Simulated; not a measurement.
System: CaSe, space group Fm-3m (No. 225).

Structure:
```yaml
crystal:
  lattice:
    - [0.00000, 2.95600, 2.95600]
    - [2.95600, 0.00000, 2.95600]
    - [2.95600, 2.95600, 0.00000]
  atoms:
    - { symbol: Ca, position: [0.00000, 0.00000, 0.00000] }
    - { symbol: Se, position: [0.50000, 0.50000, 0.50000] }
```

Calculation: periodic Kohn-Sham DFT of a crystal at fixed atoms, scaled to the stated factor times the given cell; pressure positive in compression. Level: PBE.

```
       setting            value
        method  frozen-core PAW
    relativity           scalar
        k mesh            7×7×7
   occupations      Fermi–Dirac
smearing width          0.02 eV
   wave cutoff           420 eV
       PAW set           soft_2
```

V(given) is 25.83 Å³/atom.

Describe the result: the pressure against V/V(given). The V/V(given) takes the values 0.950, 0.975, 1.000, 1.025, 1.050.

The pressure falls from 4.164 GPa at V/V(given) 0.950 to −1.155 GPa at 1.050, and changes sign near 1.024. The volume at zero pressure from a fit of the pressures is 26.4 Å³/atom. The bulk modulus from that fit is 47.9 GPa.

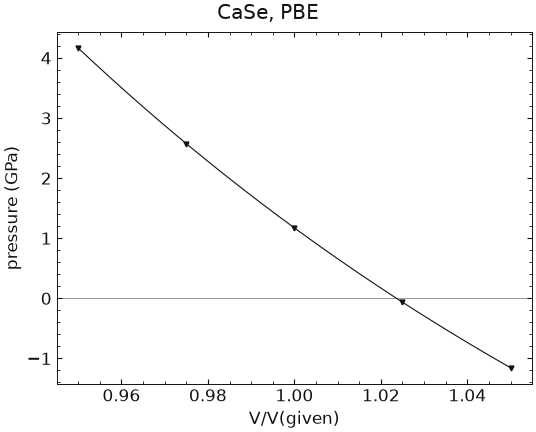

Cost: 5 timed runs behind this (inputs of 2 atoms) took 2.6 to 13 s of wall time each (median 2.9 s), on one thread of Arm Neoverse V1. Launch command: `dft run input.yaml --threads 1 --pin off --max-ram 2048MiB --backend cpu --events-out ev --progress --plain --runs-dir out`. The hosts were shared, and the program was a development build.
